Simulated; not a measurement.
# GeSe2: single-point calculation (part 2 of 2)

Continued. System: GeSe2 (6 atoms in the cell). Method: DFT, LC-wPBE, plane waves, PAW, no spin polarisation; cutoff 420 eV, 4×4×4 k-mesh, fixed occupations. The structure derives from a Materials Project entry. The geometry comes from this level: r2SCAN.

Geometry of the input (Å; fractional positions):
```
-2.9790  2.9790  4.7701
2.9790  -2.9790  4.7701
2.9790  2.9790  -4.7701
Ge 0.7500  0.2500  0.5000
Ge 0.0000  0.0000  0.0000
Se 0.6386  0.6250  0.5136
Se 0.3750  0.8886  0.0136
Se 0.8750  0.3614  0.9864
Se 0.1114  0.1250  0.4864
```

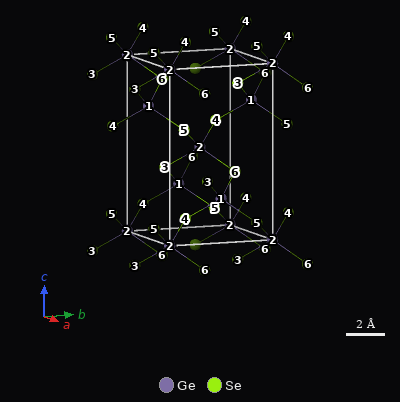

The input geometry (ball-and-stick view of the cell 2 times as large as that of the calculation, set on its symmetry axes, seen slightly off an axis; neighbours outside the cell are drawn fainter; atoms are numbered from 1 in the order of the input). An atom can appear more than once, as a periodic image.

### Output, continued
```
SCF iter   1: F=—  HF=-30472.111782 eV  |F-HF|=—  |Δ(HF+E_count)|=         —  Δρ=1.35e-4  dr2=3.80e-5  ethr=3.32e-5  ⟨swp⟩=2.0  Hψ=1469  notcnv=0
preconditioner: auto → none  [insulator: Δε(μ)=7.255 eV  Ē_g=15.670 eV  n_scr=50 (ndim 8)  ℏωp=16.1 eV  f_vac=0.155]
SCF iter   2: F=—  HF=-30472.111933 eV  |F-HF|=—  |Δ(HF+E_count)|=   1.51e-4  Δρ=9.60e-5  dr2=1.57e-5  ethr=2.62e-8  ⟨swp⟩=4.2  Hψ=2616  notcnv=0
SCF iter   3: F=—  HF=-30472.111943 eV  |F-HF|=—  |Δ(HF+E_count)|=   1.02e-5  Δρ=4.14e-5  dr2=2.61e-6  ethr=1.33e-8  ⟨swp⟩=3.1  Hψ=1742  notcnv=0
SCF iter   4: F=—  HF=-30472.111943 eV  |F-HF|=—  |Δ(HF+E_count)|=   4.08e-7  Δρ=8.07e-6  dr2=2.85e-7  ethr=2.33e-9  ⟨swp⟩=3.3  Hψ=1748  notcnv=0
iter 5 solved again at ethr=1.76e-11 eV; its pass at ethr=2.40e-10 eV (dr2=1.62e-8 eV) is discarded
SCF iter   5: F=—  HF=-30472.111943 eV  |F-HF|=—  |Δ(HF+E_count)|=   5.43e-8  Δρ=2.44e-6  dr2=1.99e-8  ethr=1.76e-11  ⟨swp⟩=3.5  Hψ=3582  notcnv=0
SCF iter   6: F=—  HF=-30472.111943 eV  |F-HF|=—  |Δ(HF+E_count)|=   5.80e-9  Δρ=8.71e-7  dr2=1.68e-9  ethr=1.76e-11  ⟨swp⟩=4.0  Hψ=1932  notcnv=0
SCF iter   7: F=-30472.111943 eV  HF=-30472.111943 eV  |F-HF|=9.82e-11  |Δ(HF+E_count)|=  2.07e-10  Δρ=1.76e-7  dr2=1.33e-10  ethr=1.63e-12 (applied; sched 1.37e-12)  ⟨swp⟩=4.6  Hψ=1983  notcnv=0  defer=1
SCF 3 converged in 7 iterations: F = -30472.111943 eV  dr2 = 1.33e-10
  Residual-converged pass: ⟨swp⟩=3.0  Hψ=1595  notcnv=0  max |occ|·‖R‖ = 4.6e-7 eV (tolerance 6.0e-7 eV)  dr2=1.36e-10  dr2_onsite=5.96e-11  max |Δocc| = 0.0e0
  greatest PAW one-centre occupation: 1.000 electrons in one spin orbital (limit 2), on the Se atom at site 3 (counted from 0), in its partial waves of l = 2
hybrid outer 2: dexx = +1.593e-4 eV, tail = 1.09e-5 eV, Δε = 1.91e-2 eV (about 2.23e-3 eV left of the loop's levels), ΔF = 3.65e-2 eV/Å (tail 1.63e-2)
Exchange kernel: α = 0.0000 at short range, 1.0000 at long range (ω = 0.7559 Å⁻¹), several ranges, Wigner–Seitz truncation, v(0) = 16893.7367 eV·Å³, q-mesh 4×4×4, nearest image of the exchange supercell L = 23.83 Å, pair-density grid 36×36×36, without the augmentation charges, whose exchange is taken in its separable form by FFT convolution over the k-point mesh (the finest that the files' search goes to), smooth part of the exact exchange by density-matrix convolution
Frozen-core exchange: fock
SCF iter   1: F=—  HF=-30472.111970 eV  |F-HF|=—  |Δ(HF+E_count)|=         —  Δρ=7.69e-6  dr2=8.48e-8  ethr=5.91e-8  ⟨swp⟩=3.2  Hψ=1495  notcnv=0
preconditioner: auto → none  [insulator: Δε(μ)=7.260 eV  Ē_g=15.672 eV  n_scr=50 (ndim 8)  ℏωp=16.1 eV  f_vac=0.155]
SCF iter   2: F=—  HF=-30472.111970 eV  |F-HF|=—  |Δ(HF+E_count)|=   4.22e-7  Δρ=5.41e-6  dr2=4.07e-8  ethr=6.23e-11  ⟨swp⟩=4.8  Hψ=2195  notcnv=0
SCF iter   3: F=—  HF=-30472.111970 eV  |F-HF|=—  |Δ(HF+E_count)|=   3.29e-8  Δρ=1.38e-6  dr2=8.45e-9  ethr=3.67e-11  ⟨swp⟩=4.3  Hψ=1939  notcnv=0
SCF iter   4: F=-30472.111970 eV  HF=-30472.111970 eV  |F-HF|=1.75e-10  |Δ(HF+E_count)|=   2.26e-9  Δρ=2.98e-7  dr2=2.48e-10  ethr=7.78e-12  ⟨swp⟩=4.4  Hψ=1785  notcnv=0  defer=1
SCF 4 converged in 4 iterations: F = -30472.111970 eV  dr2 = 2.48e-10
  Residual-converged pass: ⟨swp⟩=3.0  Hψ=1897  notcnv=0  max |occ|·‖R‖ = 5.4e-7 eV (tolerance 6.0e-7 eV)  dr2=2.40e-10  dr2_onsite=1.22e-11  max |Δocc| = 0.0e0
hybrid outer 3: dexx = +4.244e-7 eV, tail = 4.71e-8 eV, Δε = 3.71e-4 eV (about 5.42e-5 eV left of the loop's levels), ΔF = 4.29e-4 eV/Å (tail 1.07e-3)
Exchange kernel: α = 0.0000 at short range, 1.0000 at long range (ω = 0.7559 Å⁻¹), several ranges, Wigner–Seitz truncation, v(0) = 16893.7367 eV·Å³, q-mesh 4×4×4, nearest image of the exchange supercell L = 23.83 Å, pair-density grid 36×36×36, without the augmentation charges, whose exchange is taken in its separable form by FFT convolution over the k-point mesh (the finest that the files' search goes to), smooth part of the exact exchange by density-matrix convolution
Frozen-core exchange: fock
SCF iter   1: F=—  HF=-30472.111970 eV  |F-HF|=—  |Δ(HF+E_count)|=         —  Δρ=6.30e-7  dr2=3.92e-10  ethr=2.56e-10  ⟨swp⟩=3.5  Hψ=1506  notcnv=0
SCF iter   2: F=-30472.111970 eV  HF=-30472.111970 eV  |F-HF|=5.09e-11  |Δ(HF+E_count)|=   1.42e-9  Δρ=3.86e-7  dr2=1.59e-10  ethr=1.58e-12 (applied; sched 1.00e-12)  ⟨swp⟩=4.4  Hψ=1916  notcnv=0
SCF 5 converged in 2 iterations: F = -30472.111970 eV  dr2 = 1.59e-10
  Residual-converged pass: ⟨swp⟩=2.7  Hψ=1413  notcnv=0  max |occ|·‖R‖ = 5.9e-7 eV (tolerance 6.0e-7 eV)  dr2=1.61e-10  dr2_onsite=2.44e-11  max |Δocc| = 0.0e0
hybrid outer 4: dexx = +1.201e-9 eV, tail = 5.48e-10 eV, Δε = 1.71e-5 eV (about 4.42e-6 eV left of the loop's levels), ΔF = 1.78e-5 eV/Å (tail 7.70e-5)
the search or the solves at the SCF's close seem to have found levels that the self-consistency loop had missed (the run counts 1). By its estimate they hold under 1e-12 electrons; where the run keeps them, the occupations were computed again with them
hybrid SCF converged: 4 outer / 19 inner (+3 warm-up), last move |dexx| = 1.20e-9 eV, tail = 5.48e-10 eV
Stability not checked: this state was not tested for a lower state beside it, because the functional holds exact exchange (a hybrid, or Hartree-Fock), whose exchange loop this test does not read (fock_operator; see scf.lower_state_search)
Free energy (F): -30472.111970 eV
Frozen-core exchange: fock
Harris-Foulkes:  -30472.111970 eV  (|F-HF|=5.09e-11)
Internal energy: -30472.111970 eV  (E = F + TS)
E sigma→0 (E₀):  -30472.111970 eV
Fermi energy:    2.284229 eV
--- Per-component energies (eV) ---
  E_band       = -2536.597162
  E_kinetic    = 692.693651
  E_local      = -16463.713900  (includes V_loc(G=0)·N_el)
  E_nonlocal   = -1540.328484
  E_hartree    = 7768.779557
  E_xc         = -325.712684
  E_vxc        = -321.304886  (∫ρ·V_xc dr)
  E_exx        = -499.283484  (= α·E_x^exact, valence–valence)
  E_paw        = -11437.841759  (= ΣΔE_a)
  E_vpaw       = 557.066407  (= ΣTr[D̂ρ^β])
  E_aug_tail   = -0.001785  (compensation charges beyond the density's cutoff)
  E_ewald      = -8668.445387
  E_core_change = 1.742306  (= ΣΔE_core)
  E_smearing   = -0.000000  (= −TS)
  E_closure    = -0.000000  (closes the sum)
  Σ components = -30472.111970   (vs F -30472.111970, Δ=0.00e0)
--- Forces (eV/Å), atoms counted from 1 ---
  atom   1  Ge     0.00000000     0.00000000     0.00000000
  atom   2  Ge     0.00000000     0.00000000     0.00000000
  atom   3  Se     0.00000000     0.57448240    -0.00000000
  atom   4  Se     0.57448240     0.00000000    -0.00000000
  atom   5  Se    -0.57448240    -0.00000000     0.00000000
  atom   6  Se     0.00000000    -0.57448240     0.00000000
  max |Σ_I F_I| component: 8.67e-19 eV/Å
--- Stress (GPa, compression-positive) ---
       -3.450791      -0.000000       0.000000
       -0.000000      -3.450791      -0.000000
        0.000000      -0.000000      -2.438750
  P = ⅓ Tr σ = -3.1134 GPa (-31.134 kbar)
--- Band table (eV; the first three rows and the last of 13) ---
  k-point 0: bands = ["-47.3936", "-47.3934", "-47.3934", "-47.3934", "-47.3929", "-47.3926", "-47.3926", "-47.3922", "-47.2248", "-47.2247", "-47.2247", "-47.2246", "-47.1574", "-47.1574", "-47.1571", "-47.1569", "-47.1238", "-47.1237", "-47.1237", "-47.1235", "-25.4369", "-25.4317", "-25.4317", "-25.4223", "-25.4138", "-25.4138", "-25.3951", "-25.3881", "-25.3842", "-25.3789", "-14.9153", "-12.3323", "-12.3323", "-11.8206", "-8.7155", "-4.6722", "-3.0960", "-3.0960", "-2.2030", "-1.7216", "-0.3474", "-0.0727", "-0.0727", "1.8817", "1.8817", "2.2842", "9.6934", "10.3548", "10.5298", "12.7972", "12.7972"]
  k-point 1: bands = ["-47.3935", "-47.3935", "-47.3934", "-47.3934", "-47.3928", "-47.3927", "-47.3926", "-47.3923", "-47.2248", "-47.2248", "-47.2246", "-47.2245", "-47.1574", "-47.1574", "-47.1571", "-47.1570", "-47.1238", "-47.1238", "-47.1237", "-47.1236", "-25.4363", "-25.4324", "-25.4289", "-25.4218", "-25.4162", "-25.4155", "-25.3940", "-25.3891", "-25.3829", "-25.3793", "-14.5785", "-12.8239", "-12.4328", "-12.0222", "-8.1222", "-5.5332", "-2.7514", "-2.3647", "-2.1194", "-1.5265", "0.0452", "0.2588", "0.3904", "1.0121", "1.5234", "1.5680", "10.3899", "10.5279", "11.6053", "12.3769", "13.1072"]
  k-point 2: bands = ["-47.3935", "-47.3935", "-47.3934", "-47.3934", "-47.3928", "-47.3928", "-47.3925", "-47.3925", "-47.2248", "-47.2248", "-47.2245", "-47.2245", "-47.1573", "-47.1573", "-47.1572", "-47.1572", "-47.1238", "-47.1238", "-47.1237", "-47.1237", "-25.4344", "-25.4344", "-25.4229", "-25.4229", "-25.4187", "-25.4187", "-25.3915", "-25.3915", "-25.3807", "-25.3807", "-13.7363", "-13.7363", "-12.3989", "-12.3989", "-6.8912", "-6.8912", "-2.4192", "-2.4192", "-1.3988", "-1.3988", "-0.0622", "-0.0622", "1.0725", "1.0725", "1.7109", "1.7109", "9.8375", "9.8375", "11.8593", "11.8593", "12.7174"]
  k-point 12: bands = ["-47.3935", "-47.3935", "-47.3933", "-47.3933", "-47.3928", "-47.3928", "-47.3925", "-47.3925", "-47.2247", "-47.2247", "-47.2247", "-47.2247", "-47.1575", "-47.1575", "-47.1570", "-47.1570", "-47.1237", "-47.1237", "-47.1237", "-47.1237", "-25.4330", "-25.4330", "-25.4294", "-25.4294", "-25.4122", "-25.4122", "-25.3920", "-25.3920", "-25.3816", "-25.3816", "-13.7566", "-13.7566", "-12.4351", "-12.4351", "-6.7303", "-6.7303", "-2.0450", "-2.0450", "-0.4020", "-0.4020", "-0.2833", "-0.2833", "-0.1179", "-0.1179", "1.4432", "1.4432", "9.5446", "9.5446", "10.7955", "10.7955", "12.8681"]
```

### File rho_z.tsv
```
# z_ang	rho[e/angstrom^3]
# format = dft-planar-average/11
# lattice	-2.979047815	2.979047815	4.770118275
# lattice	2.979047815	-2.979047815	4.770118275
# lattice	2.979047815	2.979047815	-4.770118275
# sites	6
# site	32	-0.000000000	2.979047815	2.385059137
# site	32	0.000000000	0.000000000	0.000000000
# site	34	1.489523908	1.570797616	3.577588706
# site	34	1.570797616	-1.489523908	5.962647844
# site	34	1.408250200	4.468571723	1.192529569
# site	34	1.489523908	1.408250200	-1.192529569
0.000000	1.420933e0
0.141427	1.329367e0
0.282855	1.097894e0
0.424282	8.212119e-1
0.565710	5.799156e-1
0.707137	4.068417e-1
0.848565	2.968717e-1
0.989992	2.311462e-1
1.131419	1.927874e-1
1.272847	1.708575e-1
1.414274	1.590176e-1
1.555702	1.542757e-1
1.697129	1.558419e-1
1.838557	1.639321e-1
1.979984	1.802531e-1
2.121411	2.093598e-1
2.262839	2.596717e-1
2.404266	3.450761e-1
2.545694	4.845743e-1
2.687121	6.929286e-1
2.828549	9.591869e-1
2.969976	1.225604e0
3.111404	1.397282e0
3.252831	1.397282e0
3.394258	1.225604e0
3.535686	9.591869e-1
3.677113	6.929286e-1
3.818541	4.845743e-1
3.959968	3.450761e-1
4.101396	2.596717e-1
4.242823	2.093598e-1
4.384250	1.802531e-1
4.525678	1.639321e-1
4.667105	1.558419e-1
4.808533	1.542757e-1
4.949960	1.590176e-1
5.091388	1.708575e-1
5.232815	1.927874e-1
5.374242	2.311462e-1
5.515670	2.968717e-1
5.657097	4.068417e-1
5.798525	5.799156e-1
5.939952	8.212119e-1
6.081380	1.097894e0
6.222807	1.329367e0
```

### Key numbers

```json
{"quantity": "outcome", "value": "converged"}
{"quantity": "space group (tolerance 0.01 Å)", "value": "I-42d (122)"}
{"quantity": "electrons treated", "value": "92"}
{"quantity": "free energy", "value": "−30472.1120 eV"}
{"quantity": "Fermi energy", "value": "2.284 eV"}
{"quantity": "gap on the k-point mesh", "value": "7.26 eV"}
{"quantity": "pressure", "value": "−3.11 GPa"}
{"quantity": "largest force (length of the vector)", "value": "0.574 eV/Å"}
{"quantity": "hardware", "value": "4 threads of Arm Neoverse N1, 98 GiB of memory available, shared host"}
{"quantity": "wall time", "value": "3.2 min (CPU time 12 min)"}
{"quantity": "peak memory", "value": "3.4 GiB"}
```

### Remarks

The program warns: the exchange loop's threshold is looser than advised for the stress; the SCF threshold is looser than advised for the printed stress.
